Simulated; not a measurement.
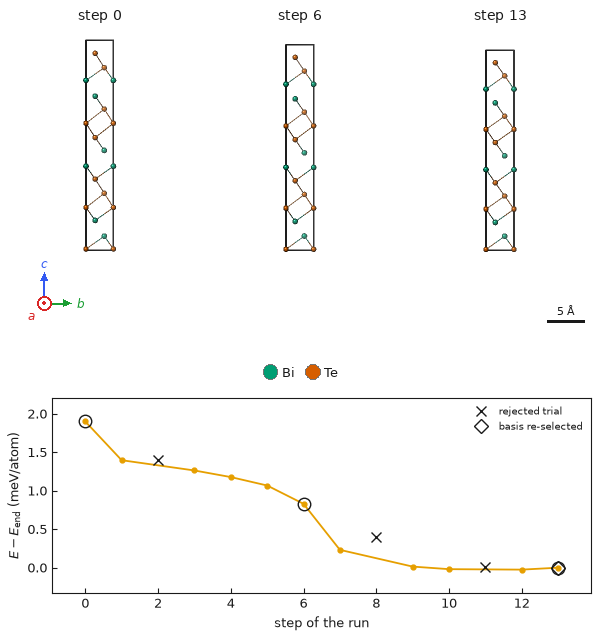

Frames of a relaxation of a crystal of Bi2Te3 (set up in R3m), marked on the history of the run. A ball-and-stick model of the conventional cell (3 times the calculation's cell), seen along the a axis. Lengths and directions refer to the drawn axes.

Computed with DFT PBEsol, scalar-relativistic, plane waves, PAW. (plane-wave cutoff 420 eV; k-point mesh 12 × 12 × 12; occupations gaussian; smearing width 0.1 eV; no spin polarisation; cell and atoms relaxed; force threshold 0.005 eV/Å; at most 80 steps)

Describe the path.

The energy falls by 1.9 meV per atom in 9 accepted moves (13 points after the start). The largest force component goes from 0.083 to 0.0027 eV/Å. The pressure goes from −0.05 to 0.00 GPa. The line search rejected the trial steps at points 2, 8, 11 of the run, counted from 0. At 1 point the geometry stayed and the basis and grid were re-selected for the new cell (energy shift of less than 0.05 meV per atom at most each time). The largest moves relative to the cell, 0.086 Å, are those of Bi atoms. Largest moves by element: Bi 0.086 Å, Te 0.058 Å. Cell: a = b 4.390 → 4.484 Å (+2.1 %), c 29.119 → 27.731 Å (−4.8 %). Volume −0.6 %. Among the contacts that change: Bi–Te 3.099 → 3.177 Å, Te–Te 3.216 → 3.168 Å. Bond angles that change, for instance: Te–Te–Te 86.1° → 90.1°, Te–Te–Te 93.9° → 89.9°, Bi–Te–Te 177.1° → 179.8°. The space group, which depends on the tolerance, stays R-3m (No. 166). Energy changes below include the shifts from bases selected anew. From step 0 to 6: Bi atoms move most (0.06 Å), volume −0.6 %, energy −1.1 meV per atom. From step 6 to 13: Bi atoms move most (0.03 Å), energy −0.8 meV per atom.
